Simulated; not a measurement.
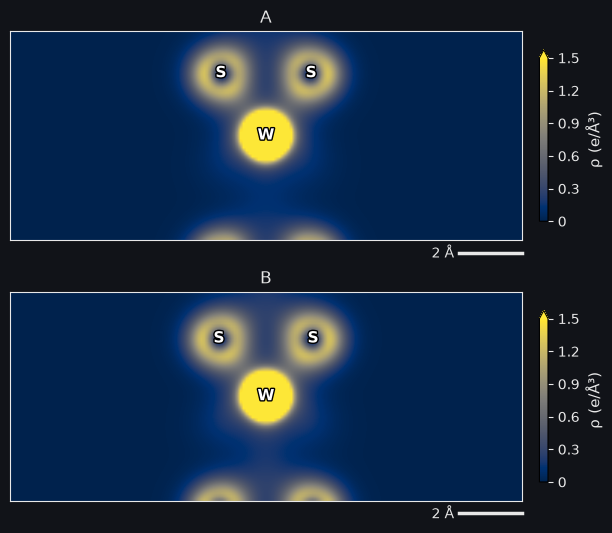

WS₂. The valence electron density of two cells that differ in size and shape, on the (110) plane of each (indices in the axes of the calculation cell), at one length scale and on one colour scale; one has 47.6 and the other 53.2 Å³ an atom.

Space group P-6m2; a cell that goes back to a database of computed crystals (as listed there, or changed since), not necessarily the ambient phase.

Computed with DFT PBEsol, scalar-relativistic, plane waves, PAW.

Core electrons are frozen (PAW), and the valence fields are smoothed inside the atomic spheres.

The larger cell:

```cif
data_structure
_symmetry_space_group_name_H-M 'P 1'
_symmetry_Int_Tables_number 1
_cell_length_a 3.4382
_cell_length_b 3.4382
_cell_length_c 15.5945
_cell_angle_alpha 90.000
_cell_angle_beta 90.000
_cell_angle_gamma 120.000
_cell_volume 159.65
loop_
_atom_site_label
_atom_site_type_symbol
_atom_site_fract_x
_atom_site_fract_y
_atom_site_fract_z
_atom_site_occupancy
W1 W 0.33333 0.66667 0.00000 1
S1 S 0.66667 0.33333 0.90800 1
S2 S 0.66667 0.33333 0.09200 1
```

The smaller cell: a = 3.184 Å, b = 3.184 Å, c = 16.273 Å, α = 90.00°, β = 90.00°, γ = 120.00°.

**Which is the denser cell? Describe the effect of the change.**

Panel B is the smaller cell, by 11 % in volume. From the larger cell to the smaller, the shortest W–S contact goes from 2.45 to 2.37 Å, and the density at its midpoint from 0.59 to 0.67 e/Å³; the pressure goes from −4.0 to 1.5 GPa; the Kohn–Sham gap goes from metallic to 1.3 eV.

Timing: of two timed runs behind this (PBEsol single point; inputs of 3 atoms), the shorter took 22 s of wall time and the longer 24 s, on one thread of Intel Xeon at 2.5 GHz (Skylake/Cascade Lake). Launch command: `dft run input.yaml --threads 1 --pin off --max-ram 2560MiB --backend cpu --events-out ev --progress --plain --runs-dir out`. The hosts were shared with other jobs. The program was a development build.
